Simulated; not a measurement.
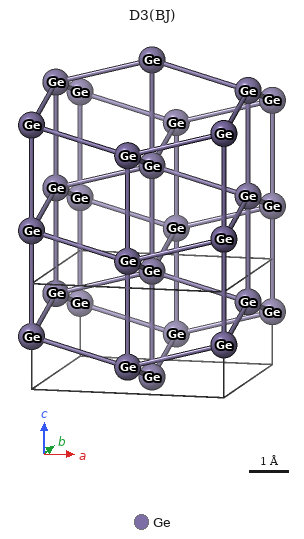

Solid Ge (set up in I4_1/amd), relaxed (cell and atoms) with several dispersion corrections. The picture shows the result with D3(BJ). A ball-and-stick model of the conventional cell (2 times the calculation's cell), repeated 1 × 1 × 3 with one cell outlined, seen slightly off an axis. Lengths and directions refer to the drawn axes.

Computed with an electronic-structure code: PBE, built-in PAW. (plane-wave cutoff 420 eV; k-point mesh 11 × 11 × 11; occupations fermi-dirac; smearing width 0.05 eV; no spin polarisation; cell and atoms relaxed; force threshold 0.01 eV/Å)

```tsv
dispersion correction	volume (Å³/atom)	a (Å)	c (Å)
D3(BJ)	18.540	5.156	2.790
D3(BJ)-ATM	?	?	?
none	19.327	5.230	2.827
D4	18.537	5.156	2.789
```

**Fill in the missing row.**

With D3(BJ)-ATM the volume falls between D3(BJ) (18.540) and none (19.327). The calculation gives 18.624 Å³/atom (a = 5.164 Å, c = 2.794 Å). In order of volume: D4 ≈ D3(BJ) < D3(BJ)-ATM < none; the spread is 4.3 %.

Each member starts from this one structure; whether another phase lies lower wasn't checked.

Time and hardware: 4 timed runs behind this (inputs of 2 atoms) needed 11 to 16 s of wall time each, on 2 threads of Arm Neoverse V1. For example: PBE+D4 cell relaxation, 11 s; PBE+D3(BJ) cell relaxation, 11 s; PBE cell relaxation, 16 s. Each time covers all that its run computed. The hosts were shared with other jobs. The program was a development build.
